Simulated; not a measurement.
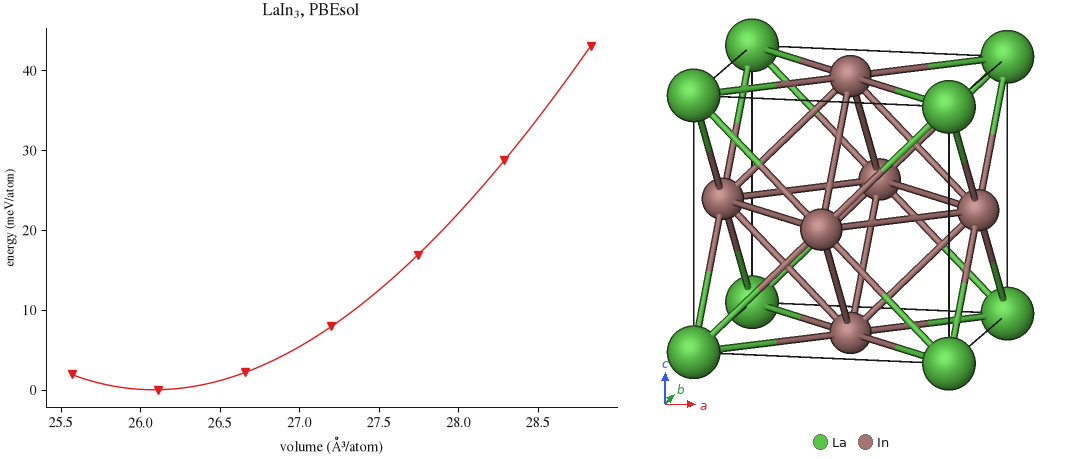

Plotted: energy against volume for LaIn₃, space group Pm-3m (No. 221). The conventional cell is drawn beside the plot.

The given structure:
```
La In
1.0
     4.77405    0.00000    0.00000
     0.00000    4.77405    0.00000
     0.00000    0.00000    4.77405
La In
1 3
Cartesian
  0.0000 0.0000 0.0000
  2.3870 2.3870 0.0000
  0.0000 2.3870 2.3870
  2.3870 0.0000 2.3870
```

How it was computed, with an electronic-structure code: all-electron LAPW DFT, no spin polarisation; energies at scaled volumes of the given cell, shape and fractions fixed, counted from the fit's minimum, third-order Birch-Murnaghan fit. Level: PBEsol.

k mesh 6×6×6; occupations Fermi–Dirac; smearing width 0.05 eV; potentials all electron LAPW, scalar relativistic; program settings basis error eV/atom 0.001.

From this curve and the settings, what does the calculation give for the pressure at the same points?

The pressure falls from 1.21 GPa at volume 25.57 Å³/atom to −4.58 GPa at 28.83 Å³/atom, and changes sign near 26.09 Å³/atom.

```csv
volume (Å³/atom),pressure (GPa)
25.57,1.21
26.11,-0.06
26.66,-1.19
27.20,-2.19
27.75,-3.08
28.29,-3.87
28.83,-4.58
```

Run time: the PBEsol equation of state behind this (4 atoms in its input) needed 39 s of wall time on 4 threads of Arm Neoverse V2. The host was shared, so the time is rough. The program was a development build.
